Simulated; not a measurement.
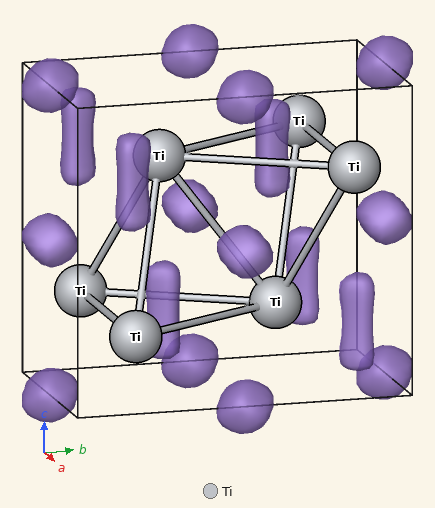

Figure 1: Ti. Isosurface of the electron localisation function at 0.65 (purple), seen slightly off an axis. Only the valence region is drawn (cores and ρ < 0.01 e/Å³ removed). Sticks mark near contacts.

Space group Cmcm (the run itself found P-1); changed on purpose from its base cell (atoms moved at random by about 0.05 A); computed pressure about −6 GPa in this cell.

Computed with Kohn-Sham DFT of a periodic cell, PBEsol, built-in PAW.

In a PAW calculation such maps are meaningful between the atoms, not at the nuclei.

Input file:

```
crystal:
  lattice:
    - [2.95, 0.0, 0.0]
    - [-1.475, 2.5547749412, 0.0]
    - [0.0, 0.0, 4.68]
  atoms:
    - { symbol: Ti, position: [0.686162, 0.32688, 0.748487] }
    - { symbol: Ti, position: [0.337973, 0.672908, 0.24873] }
hamiltonian:
  xc: pbesol
  pseudopotentials: { kind: paw }
kpoints:
  mp_grid: { grid: [10, 10, 6] }
scf:
  occupations: { method: fermi_dirac, width: 0.05 }
output:
  forces: true
  stress: true
  eigenvalues: true
  write_density: true
  write_potential: true
  elf: true
  volumetric_format: npy
```

Launched as:

```sh
dft run input.yaml --threads 2 --pin off --max-ram 5632MiB --backend cpu --events-out ev --progress --plain --runs-dir out
```

Below, planes, directions and counts refer to the conventional cell (a = 2.95 Å, b = 5.11 Å, c = 4.68 Å, α = 90.00°, β = 90.00°, γ = 90.00°).

Q: Describe the localisation domains.

A: The surface consists of eight pockets between the atoms, centred on no nucleus (multi-centre or interstitial), counted in one cell of 4 atoms. Regions shared between cells count once. There are no localised bonds or lone pairs at this value.

Values along some short contacts:
Ti–Ti (2.87 Å): the ELF is about 0.20 at the midpoint: no shared electron pair shows on this line. Ti–Ti (2.94 Å): the ELF is about 0.25 at the midpoint; no localised pair shows between them.

Q: Does the calculation give a band gap?

A: It is gapless in this calculation (a metal or semimetal).
